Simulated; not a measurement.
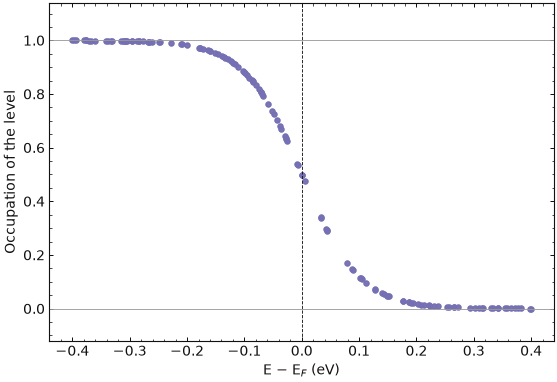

Occupations of the one-electron levels of the k mesh against their energy, from a run on NbRh, space group P4/mmm (No. 123), 2 atoms in the cell, with the program.

> Which smearing scheme was used (Fermi-Dirac, Gaussian, Methfessel-Paxton or cold), and about what width?

Fermi-Dirac smearing with a width of 0.05 eV. The occupations stay between 0 and 1 and have long exponential tails; the slope at the Fermi level is 1/(4 × width).

The run behind this (2 atoms in its input) took 70 s of wall time on one thread of Arm Neoverse V1, with a peak memory of 0.77 GiB. The host was shared, and the program was a development build.
